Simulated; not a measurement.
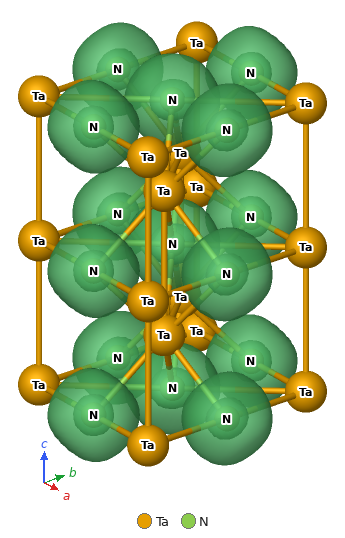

The picture shows: TaN. Isosurface of the electron localisation function at 0.65 (green), seen slightly off an axis. Core shells and regions of very low density are left out. Sticks mark near contacts.

Space group P6/mmm.

Computed with DFT r2SCAN, scalar-relativistic, plane waves, PAW.

Core electrons are frozen (PAW), and the valence fields are smoothed inside the atomic spheres.

```
CELL_PARAMETERS angstrom
2.61964 -4.53735 0.00000
-5.23928 0.00000 0.00000
0.00000 0.00000 -5.80955
ATOMIC_POSITIONS crystal
Ta 0.00000 0.00000 0.00000
Ta 0.00000 0.00000 0.50000
Ta 0.33333 0.66667 0.25000
Ta 0.33333 0.66667 0.75000
Ta 0.66667 0.33333 0.25000
Ta 0.66667 0.33333 0.75000
N 0.00000 0.50000 0.50000
N 0.00000 0.50000 0.00000
N 0.50000 0.50000 0.50000
N 0.50000 0.50000 0.00000
N 0.50000 0.00000 0.50000
N 0.50000 0.00000 0.00000
```

Identify the bonds, lone pairs and shells in this picture.

Answer. The surface consists of six regions wrapped around N (the valence shell of each), counted in one cell of 12 atoms. Regions shared between cells count once. Profiles from the grid: Ta–N (2.10 Å): the ELF peaks at about 0.85 in the valence shell of N, 0.6 Å from its nucleus, and is about 0.25 at the midpoint; no localised pair shows between them. Ta–Ta (2.90 Å): the ELF is about 0.15 at the midpoint; no localised pair shows between them.

Metal or insulator at this level of theory?

Answer. It has no gap at the Fermi level in this calculation; for some compounds with open d or f shells that is a failure of the functional, or of the magnetic order tried, and not a property.

The r2SCAN cell relaxation behind this (12 atoms in its input) took 1.9 min on 2 threads of Arm Neoverse V1, with a peak memory of 1.1 GiB. Command: `dft run input.yaml --threads 2 --pin off --max-ram 5120MiB --backend cpu --events-out ev --progress --plain --runs-dir out`. The host was shared, and the program was a development build.
